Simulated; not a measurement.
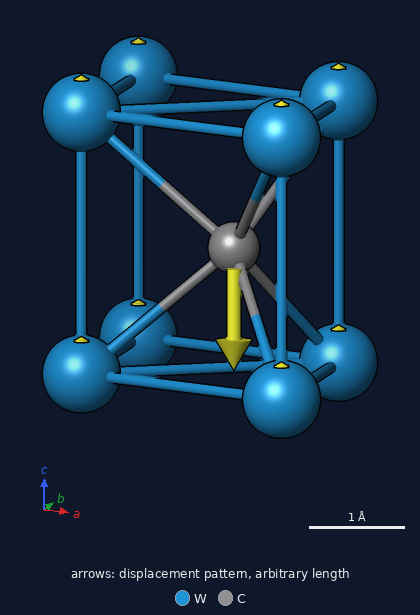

Lattice vibrations of a crystal of WC relaxed at 18 GPa, at the zone centre. The optical levels lie at 653, 671 (×2) cm⁻¹. One mode is drawn. The yellow arrows give the relative displacements of the atoms. The picture is a ball-and-stick view of the cell of the calculation, seen slightly off an axis.

The calculation used DFT LDA, scalar-relativistic, plane waves, PAW. Set-up: plane-wave cutoff 420 eV; k-point mesh 18 × 18 × 14; occupations fermi dirac; smearing width 0.15 eV; target pressure 18 GPa; no spin polarisation.

The frequencies depend somewhat on the k-mesh and the smearing.

Question: Which of these frequencies is the drawn mode's?

Answer: The level at 653 cm⁻¹. This is the A₂″ mode, the lowest optical level, infrared-active by symmetry. The C sublattice moves against the W sublattice, along c; the kinetic energy is shared as C 94 %, W 6 %. In this calculation the crystal has no gap, so free carriers would screen its infrared response.

Cost: the LDA phonon run behind this needed 30 s on one thread of AMD EPYC 9R45 (Zen 5), with a peak memory of 0.87 GiB. Launch command: `dft run input.yaml --threads 1 --pin off --max-ram 3072MiB --backend cpu --events-out ev --progress --plain --runs-dir out`. The host was shared, so the time is rough. The program was a development build.
